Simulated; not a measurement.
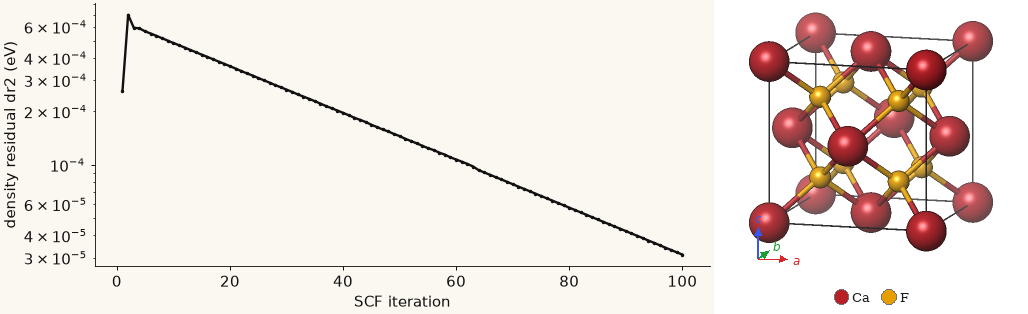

Beside the plot: the structure in its conventional cell.

The plot shows the SCF iterations of a calculation: density residual dr2. The starting density is a sum of atomic densities corrected by a trained network, so the first residual is already small.

- system: CaF2 (Fm-3m, 3 atoms in the cell)
- method: unnamed code, DFT, PBE, PAW, plane waves, scalar-relativistic; cutoff 420 eV, 6×6×6 k-mesh, Gaussian smearing of 0.1 eV

**Was self-consistency reached?**

The run gave up at step 100 without converging. The residual only creeps down, by about 3 % a step, and is still near 3 × 10⁻⁵ when the run stops.

**What is the residual at the start and at the end?**

It starts near 2.6 × 10⁻⁴ and ends near 3 × 10⁻⁵ eV.

**What lies behind the failure?**

This run used: linear mixing, beta 1.0, Kerker. The same cell with default SCF settings converged in 6 iterations.

Cost: of two timed runs behind this (inputs of 3 atoms; 1 unconverged or failed), the shorter lasted 0.51 s of wall time and the longer 2.1 s, on 2 threads of Intel Xeon at 2.6 GHz (Ice Lake). The hosts were shared, and the program was a development build.
